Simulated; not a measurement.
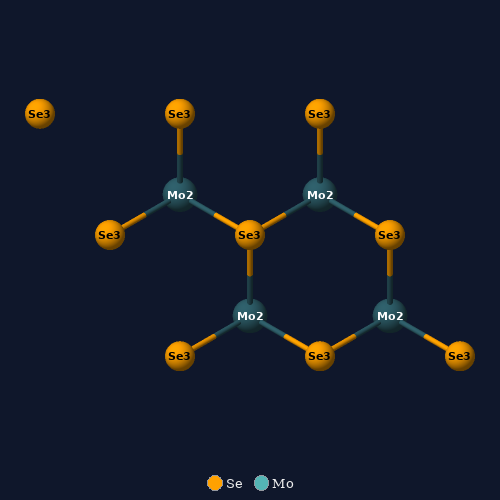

The system is H on a two-dimensional sheet of MoSe₂ (1H type) (3 atoms of substrate and one adsorbate in a 1 × 1 cell); the picture shows it without the atoms that are moved over the map. H is moved over the surface cell; relaxed at each place: the height of the adsorbate's atoms; substrate rigid; the origin of the map has the adsorbate above Se3. Places are given modulo a cell vector. The map is drawn in real space over the plane of the surface. The grid has 6 × 6 points; 10 points were computed and 26 follow by symmetry. Energies are in eV, from the lowest grid point. At some places the adsorbate sinks to or below the level of the top layer. The magnetic moment jumps between some neighbouring points. With one adsorbate in each 1 × 1 cell, its nearest image is 3.3 Å away, so neighbouring adsorbates interact. The calculation used an electronic-structure code, DFT PBE+D3(BJ), scalar-relativistic, plane waves, PAW. Settings: cutoff 420 eV, k-mesh 9×9×1, gaussian smearing 0.05 eV, spin-polarised.

Range: position of H4 along the first surface vector from 0.000 to 0.833; position of H4 along the second surface vector from 0.000 to 0.833.

> Predict the map.

The lowest grid point is at a place at or below the level of the top layer, (2/6, 4/6) of the cell vectors. The highest grid point, a place at or below the level of the top layer, (4/6, 2/6) of the cell vectors, lies 1.13 eV above the lowest. At the lowest point the adsorbate has 3 Mo at 1.89 Å as nearest neighbours, at the highest 1 Mo at 1.69 Å. Its relaxed height above the top atom is −1.67 Å at the lowest and 0.01 Å at the highest point.

```
second ↓, first →   0/6   1/6   2/6   3/6   4/6   5/6
              5/6  0.59  0.40  0.48  0.48  0.40  0.59
              4/6  0.50  0.48  0.00  0.48  0.50  0.63
              3/6  0.65  0.48  0.48  0.65  0.81  0.81
              2/6  0.50  0.40  0.50  0.81  1.13  0.81
              1/6  0.59  0.59  0.63  0.81  0.81  0.63
              0/6  0.67  0.59  0.50  0.65  0.50  0.59
```

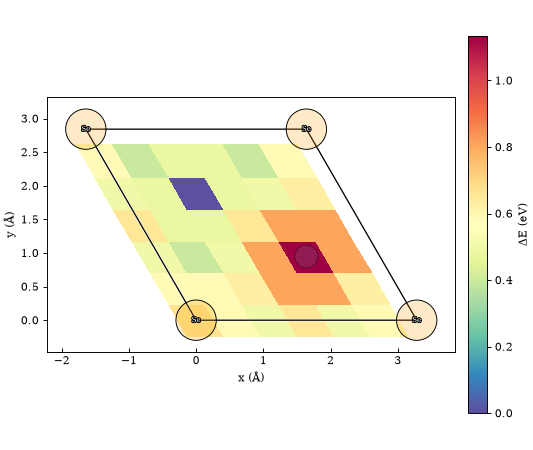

Drawn: one coloured cell a grid point, labelled circles for the atoms of the top layer and small ones for the second layer, the outline of one cell of the plane.

The whole map (10 points run) took 8.4 min on 2 threads of Intel(R) Xeon(R) 6975P-C (Granite Rapids), with other jobs on the host.

PAW datasets: the set soft_1.
